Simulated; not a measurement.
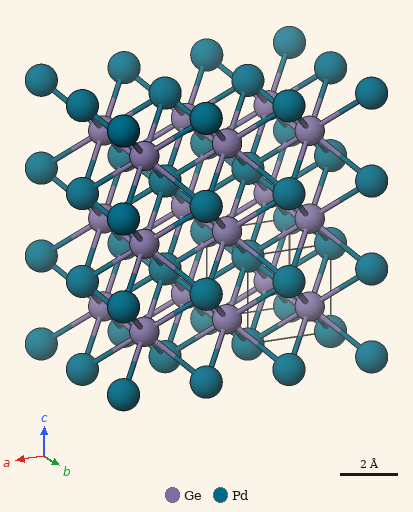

Starting structure of a crystal of GePd (a generated structure, set up in Pm-3m). Style: ball-and-stick. Shown: the cell of the calculation, repeated 3 × 2 × 3 with one cell outlined, from a free direction.

Case: Ag → Pd, Ga → Ge on all its sites, cell and atoms relaxed.

The calculation used an electronic-structure code, DFT PBE, scalar-relativistic, plane waves, PAW.

Input
```yaml
crystal:
  lattice:
    - [3.2430991691, 0.0, 0.0]
    - [0.0, 3.2430991691, 0.0]
    - [0.0, 0.0, 3.2430991691]
  atoms:
    - { symbol: Ge, position: [0.5, 0.5, 0.5] }
    - { symbol: Pd, position: [0.0, 0.0, 0.0] }
basis:
  ecutwfc: 420
kpoints:
  mp_grid: { grid: [14, 14, 14] }
hamiltonian:
  xc: pbe
scf:
  occupations: { method: gaussian, width: 0.1 }
output:
  forces: true
  stress: true
  eigenvalues: true
relax:
  adjacent_minimum: "off"
  f_tol: 0.01
  max_steps: 60
  cell: { stress_tol: 0.1 }
```

### Predict the outcome.

The energy falls by 52.3 meV per cell of the calculation in 4 accepted moves (5 points after the start). All forces vanish by symmetry, so only the cell relaxes. Pressure: −6.94 GPa at the start and 0.03 GPa at the end. At 1 point the geometry stayed and the basis and grid were re-selected for the new cell (energy shift of 0.8 meV per cell of the calculation at most each time). The atoms keep their places relative to the cell (all moves are under 0.005 Å). The drawn cell changes as follows: a = b = c 3.243 → 3.171 Å (−2.2 %); the volume changes by −6.6 %. Some distances before and after: Ge1–Pd2 2.809 → 2.746 Å. The space group stays Pm-3m (No. 221). The run took of the order of 9 core-seconds on a shared host.

Step by step:

```json
{"step": "0", "E − E(0), meV/atom": "0.00", "pressure, GPa": "-6.94", "volume, Å³/atom": "17.055", "note": ""}
{"step": "1", "E − E(0), meV/atom": "-7.82", "pressure, GPa": "7.74", "volume, Å³/atom": "15.107", "note": ""}
{"step": "2", "E − E(0), meV/atom": "-26.03", "pressure, GPa": "-1.06", "volume, Å³/atom": "16.075", "note": ""}
{"step": "3", "E − E(0), meV/atom": "-26.53", "pressure, GPa": "-0.12", "volume, Å³/atom": "15.952", "note": ""}
{"step": "4", "E − E(0), meV/atom": "-26.54", "pressure, GPa": "0.00", "volume, Å³/atom": "15.936", "note": ""}
{"step": "5", "E − E(0), meV/atom": "-26.15", "pressure, GPa": "0.03", "volume, Å³/atom": "15.936", "note": "same geometry, new basis"}
```

The end point in the same view:

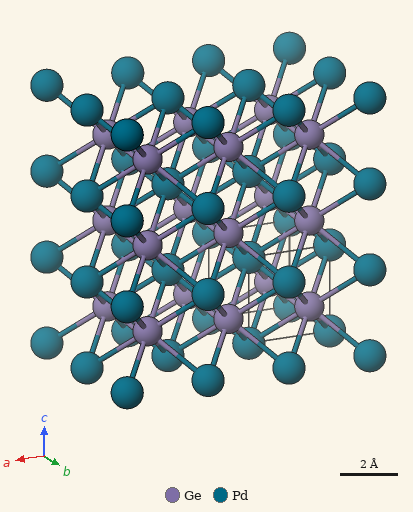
